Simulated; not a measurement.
**Run report: W$_{4}$O$_{8}$F, geometry relaxation (part 3 of 3)**

Continued. System: W$_{4}$O$_{8}$F (slab, 13 atoms in the cell). Method: DFT PBE, scalar-relativistic, plane waves, PAW, no spin polarisation; cutoff 420 eV, 11×6×1 k-mesh, Gaussian smearing of 0.1 eV. The structure derives from an entry of the Crystallography Open Database. The input holds or restrains some coordinates. It belongs to a series of runs on one base structure; here: F put at a hollow O-O site.

Geometry of the input (Å; fractional positions):
```
2.7000  0.0000  0.0000
0.0000  4.9967  0.0000
0.0000  0.0000  28.6891
O  0.5000  0.2196  0.2963
W  0.0000  0.0000  0.3345
O  0.5000  0.7804  0.3728
O  0.0000  0.2804  0.3834
W  0.5000  0.5000  0.4216
O  0.0000  0.7196  0.4598
O  0.5000  0.2211  0.4722
W  0.0000  -0.0056  0.5081
O  0.5000  0.7690  0.5482
O  0.0000  0.2473  0.5644
W  0.5000  0.4956  0.5930
O  0.0000  0.5458  0.6411
F  0.5000  0.0458  0.6076
```

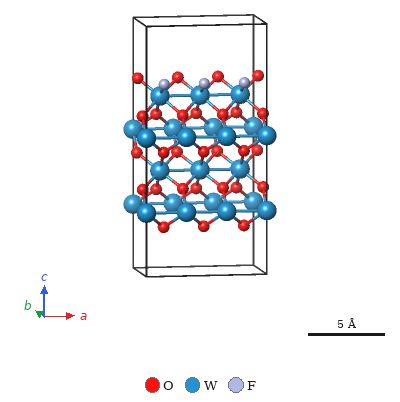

*The geometry at step 6 of the log (ball-and-stick view of the 3 × 1 repeat of the cell, with the vacuum cut short, seen slightly off an axis).*

### Trajectory as extended XYZ (Å, eV, eV/Å), 8 of the 10 frames kept, from step=1 to step=10
```
13
Lattice="2.7000 0.0000 0.0000 0.0000 4.9967 0.0000 0.0000 0.0000 28.6891" Properties=species:S:1:pos:R:3:forces:R:3 step=1 energy=-46884.00922
O     1.3500    1.0970    8.5000    0.0000  -2.4941   1.5840
W     0.0000    0.0000    9.5970    0.0000   4.4164  -1.0175
O     1.3500    3.8996   10.6941    0.0000  -0.9039   0.1939
O     0.0000    1.4013   10.9983    0.0000  -1.0304  -0.3766
W     1.3500    2.4983   12.0954    0.0000  -0.2043  -0.4070
O     0.0000    3.5954   13.1924    0.0000   0.0326  -0.0586
O     1.3500    1.1050   13.5459    0.0000   0.0345  -0.1962
W     0.0000   -0.0280   14.5776    0.0000   0.3820   1.4275
O     1.3500    3.8422   15.7275    0.0000  -0.4198  -2.2199
O     0.0000    1.2358   16.1916    0.0000   2.2621  -4.3921
W     1.3500    2.4764   17.0126    0.0000  -2.6136   3.1872
O     0.0000    2.7270   18.3928    0.0000  -0.0731  -1.3832
F     1.3500    0.2287   17.4328    0.0000   0.6114   3.6589
13
Lattice="2.7000 0.0000 0.0000 0.0000 4.9967 0.0000 0.0000 0.0000 28.6891" Properties=species:S:1:pos:R:3:forces:R:3 step=2 energy=-46885.51782
O     1.3500    1.0970    8.5000    0.0000  -2.4893   1.5833
W     0.0000    0.0000    9.5970    0.0000   4.4082  -0.9804
O     1.3500    3.8996   10.6941    0.0000  -0.8913   0.1629
O     0.0000    1.4013   10.9983    0.0000  -1.0375  -0.4271
W     1.3500    2.4983   12.0954    0.0000  -0.2396  -0.2097
O     0.0000    3.5954   13.1924    0.0000  -0.1021  -0.2411
O     1.3500    1.0956   13.5381    0.0000  -0.0758  -0.2678
W     0.0000   -0.0350   14.5866    0.0000   0.1707   1.1207
O     1.3500    3.7805   15.6856    0.0000   0.1865  -0.8082
O     0.0000    1.3358   16.0379    0.0000   0.7616  -2.4427
W     1.3500    2.4317   17.0470    0.0000  -2.9363   1.6368
O     0.0000    2.7135   18.3765    0.0000   0.2863  -0.3305
F     1.3500    0.2991   17.6145    0.0000   1.9583   1.2048
13
Lattice="2.7000 0.0000 0.0000 0.0000 4.9967 0.0000 0.0000 0.0000 28.6891" Properties=species:S:1:pos:R:3:forces:R:3 step=4 energy=-46886.72399
O     1.3500    1.0970    8.5000    0.0000  -2.4759   1.5775
W     0.0000    0.0000    9.5970    0.0000   4.3866  -0.9235
O     1.3500    3.8996   10.6941    0.0000  -0.8405   0.1084
O     0.0000    1.4013   10.9983    0.0000  -1.0254  -0.5285
W     1.3500    2.4983   12.0954    0.0000  -0.3010  -0.0282
O     0.0000    3.5954   13.1924    0.0000  -0.3560  -0.2716
O     1.3500    1.0702   13.5059    0.0000  -0.0706  -0.2299
W     0.0000   -0.0345   14.6004    0.0000  -0.1176   0.1581
O     1.3500    3.7993   15.7037    0.0000   0.4497   0.0634
O     0.0000    1.4320   15.8712    0.0000   0.0596  -0.5865
W     1.3500    2.3824   17.0734    0.0000  -1.1090   0.1712
O     0.0000    2.9064   18.3250    0.0000   0.5682   0.1341
F     1.3500    0.5956   17.7779    0.0000   0.8312   0.3556
13
Lattice="2.7000 0.0000 0.0000 0.0000 4.9967 0.0000 0.0000 0.0000 28.6891" Properties=species:S:1:pos:R:3:forces:R:3 step=5 energy=-46886.92120
O     1.3500    1.0970    8.5000    0.0000  -2.4747   1.5733
W     0.0000    0.0000    9.5970    0.0000   4.3852  -0.9083
O     1.3500    3.8996   10.6941    0.0000  -0.8085   0.0696
O     0.0000    1.4013   10.9983    0.0000  -1.0247  -0.5632
W     1.3500    2.4983   12.0954    0.0000  -0.1410  -0.1138
O     0.0000    3.5954   13.1924    0.0000  -0.2690  -0.1162
O     1.3500    1.0728   13.4859    0.0000  -0.0734  -0.0812
W     0.0000   -0.0126   14.5980    0.0000  -0.1339   0.1189
O     1.3500    3.8648   15.7229    0.0000   0.2968  -0.0514
O     0.0000    1.4563   15.8724    0.0000   0.1174  -0.2809
W     1.3500    2.4339   17.0840    0.0000  -0.6949   0.0876
O     0.0000    3.0998   18.2740    0.0000   0.4046   0.0524
F     1.3500    0.7387   17.9125    0.0000   0.4153   0.2132
13
Lattice="2.7000 0.0000 0.0000 0.0000 4.9967 0.0000 0.0000 0.0000 28.6891" Properties=species:S:1:pos:R:3:forces:R:3 step=6 energy=-46887.01944
O     1.3500    1.0970    8.5000    0.0000  -2.4798   1.5695
W     0.0000    0.0000    9.5970    0.0000   4.3923  -0.8970
O     1.3500    3.8996   10.6941    0.0000  -0.8015   0.0532
O     0.0000    1.4013   10.9983    0.0000  -1.0389  -0.5769
W     1.3500    2.4983   12.0954    0.0000  -0.0147  -0.1621
O     0.0000    3.5954   13.1924    0.0000  -0.1964  -0.0570
O     1.3500    1.0749   13.4805    0.0000  -0.0077  -0.0781
W     0.0000    0.0012   14.5946    0.0000  -0.1119   0.0670
O     1.3500    3.8988   15.7068    0.0000   0.1678  -0.0479
O     0.0000    1.4645   15.8885    0.0000   0.1087  -0.0907
W     1.3500    2.4779   17.0862    0.0000  -0.4931   0.2249
O     0.0000    3.2768   18.2003    0.0000   0.1996  -0.0480
F     1.3500    0.8763   18.0576    0.0000   0.2742   0.0431
13
Lattice="2.7000 0.0000 0.0000 0.0000 4.9967 0.0000 0.0000 0.0000 28.6891" Properties=species:S:1:pos:R:3:forces:R:3 step=7 energy=-46887.06252
O     1.3500    1.0970    8.5000    0.0000  -2.4842   1.5663
W     0.0000    0.0000    9.5970    0.0000   4.3969  -0.8848
O     1.3500    3.8996   10.6941    0.0000  -0.7975   0.0382
O     0.0000    1.4013   10.9983    0.0000  -1.0482  -0.5832
W     1.3500    2.4983   12.0954    0.0000   0.0357  -0.1417
O     0.0000    3.5954   13.1924    0.0000  -0.1333  -0.0562
O     1.3500    1.0794   13.4818    0.0000  -0.0197   0.0046
W     0.0000    0.0022   14.5973    0.0000  -0.0404  -0.0127
O     1.3500    3.9003   15.6840    0.0000   0.0550  -0.0369
O     0.0000    1.4497   15.9271    0.0000   0.0754  -0.0046
W     1.3500    2.4963   17.1030    0.0000  -0.1850  -0.0116
O     0.0000    3.4248   18.1145    0.0000   0.0798   0.0565
F     1.3500    1.0050   18.2106    0.0000   0.0643   0.0662
13
Lattice="2.7000 0.0000 0.0000 0.0000 4.9967 0.0000 0.0000 0.0000 28.6891" Properties=species:S:1:pos:R:3:forces:R:3 step=9 energy=-46887.06930
O     1.3500    1.0970    8.5000    0.0000  -2.4868   1.5658
W     0.0000    0.0000    9.5970    0.0000   4.3974  -0.8838
O     1.3500    3.8996   10.6941    0.0000  -0.8046   0.0388
O     0.0000    1.4013   10.9983    0.0000  -1.0544  -0.5749
W     1.3500    2.4983   12.0954    0.0000   0.0361  -0.0908
O     0.0000    3.5954   13.1924    0.0000  -0.0844  -0.0579
O     1.3500    1.0824   13.4893    0.0000  -0.0016   0.0023
W     0.0000   -0.0004   14.6010    0.0000  -0.0009  -0.0034
O     1.3500    3.8920   15.6705    0.0000  -0.0038   0.0074
O     0.0000    1.4384   15.9584    0.0000   0.0043   0.0176
W     1.3500    2.5005   17.1201    0.0000   0.0046  -0.0225
O     0.0000    3.4911   18.0779    0.0000   0.0040  -0.0034
F     1.3500    1.0832   18.3142    0.0000  -0.0097   0.0044
13
Lattice="2.7000 0.0000 0.0000 0.0000 4.9967 0.0000 0.0000 0.0000 28.6891" Properties=species:S:1:pos:R:3:forces:R:3 step=10 energy=-46887.06930
O     1.3500    1.0970    8.5000    0.0000  -2.4868   1.5659
W     0.0000    0.0000    9.5970    0.0000   4.3975  -0.8838
O     1.3500    3.8996   10.6941    0.0000  -0.8046   0.0387
O     0.0000    1.4013   10.9983    0.0000  -1.0543  -0.5748
W     1.3500    2.4983   12.0954    0.0000   0.0360  -0.0908
O     0.0000    3.5954   13.1924    0.0000  -0.0844  -0.0578
O     1.3500    1.0824   13.4893    0.0000  -0.0017   0.0023
W     0.0000   -0.0004   14.6010    0.0000  -0.0009  -0.0036
O     1.3500    3.8920   15.6705    0.0000  -0.0038   0.0074
O     0.0000    1.4384   15.9584    0.0000   0.0048   0.0177
W     1.3500    2.5005   17.1201    0.0000   0.0042  -0.0231
O     0.0000    3.4911   18.0779    0.0000   0.0037  -0.0029
F     1.3500    1.0832   18.3142    0.0000  -0.0097   0.0048
```

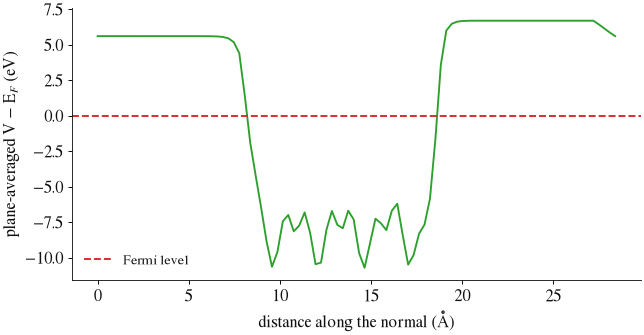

*Plane average of the electrostatic potential energy of an electron across the cell, from the Fermi level.*

The vacuum level lies 6.69 eV above the Fermi level on the upper side and 5.60 eV on the lower.

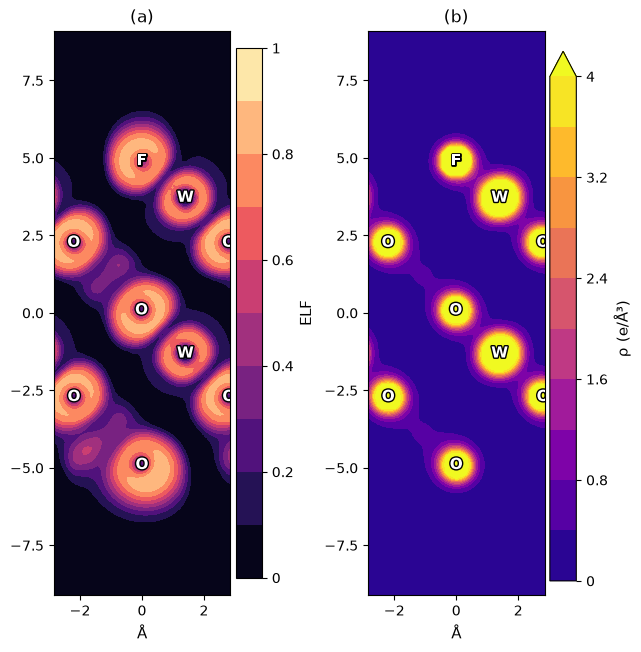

*(a) electron localisation function; (b) valence pseudo-density on the (100) plane of the calculation cell, a cut from vacuum to vacuum.*

Atoms in the plane: O, W and F. W–F (1.85 Å): the density is about 1.2 e/Å³ at the midpoint; the ELF peaks at about 0.75 in the valence shell of F, 0.5 Å from its nucleus, and drops to about 0.20 between the two atoms (a polar contact without a shared pair, in a metal). W–O (1.98 Å): ρ at the midpoint is about 0.88 e/Å³; the ELF peaks at about 0.85 in the valence shell of O, 0.6 Å from its nucleus, and drops to about 0.20 between the two atoms (a polar contact without a shared pair, in a metal). The density dies away to nearly zero in the vacuum. The strong features right at W lie inside the PAW spheres (semicore, d or f shells) and say nothing about bonding. The plotted fields are those of the smooth pseudo-waves, so they aren't physical inside the PAW spheres.

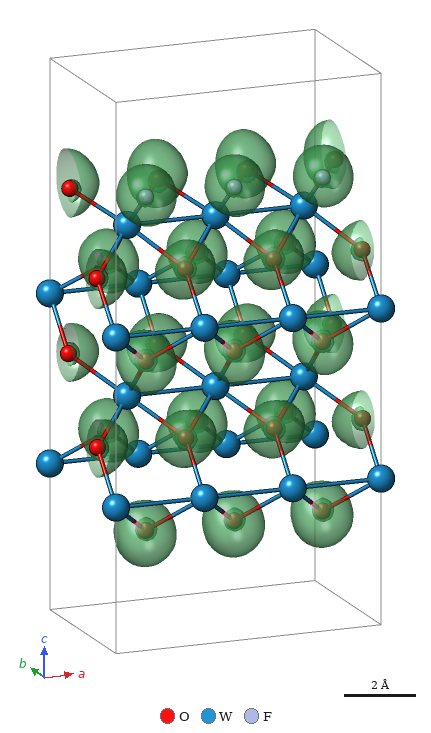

*Isosurface of the ELF at 0.65 (green), seen at an oblique angle. Core shells and regions of very low density are left out. Sticks mark near contacts.*

Profiles from the grid: W–F (1.85 Å): the ELF peaks at about 0.75 in the valence shell of F, 0.5 Å from its nucleus, and drops to about 0.20 between the two atoms (no shared pair; the contact is polar). W–O (1.93 Å): the ELF peaks at about 0.80 in the valence shell of O, 0.6 Å from its nucleus, and drops to about 0.25 between the two atoms (a polar contact without a shared pair, in a metal).

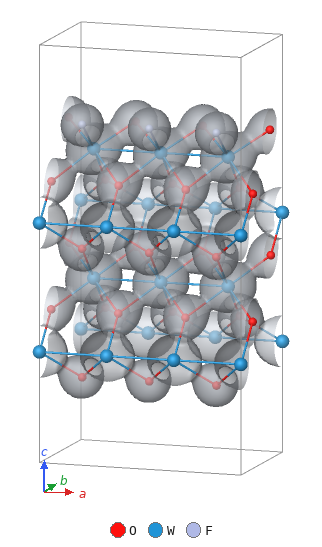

*Isosurface of the valence electron density at 0.6 e/Å³ (grey), seen slightly off an axis. Sticks mark near contacts.*

At this value the density is joined into sheets; it holds about 80 % of the electrons treated as valence (semicore included). It is pinched off along the W–W (2.70 Å) contacts. On the grid the lowest density along these lines, outside the cores, is 1.2 e/Å³ (W–F, 1.85 Å), 1.1 e/Å³ (W–O, 1.93 Å), 0.44 e/Å³ (W–W, 2.70 Å) and 0.87 e/Å³ (W–O, 1.98 Å).

Time and hardware: the PBE relaxation behind this (13 atoms in its input) took 6.2 min (wall time) on 2 threads of Intel Xeon Platinum 8259CL (Skylake/Cascade Lake), with a peak memory of 1 GiB. Command: `dft run input.yaml --threads 2 --pin off --max-ram 5120MiB --backend cpu --events-out ev --progress --plain --runs-dir out`. The host was shared, and the program was a development build.
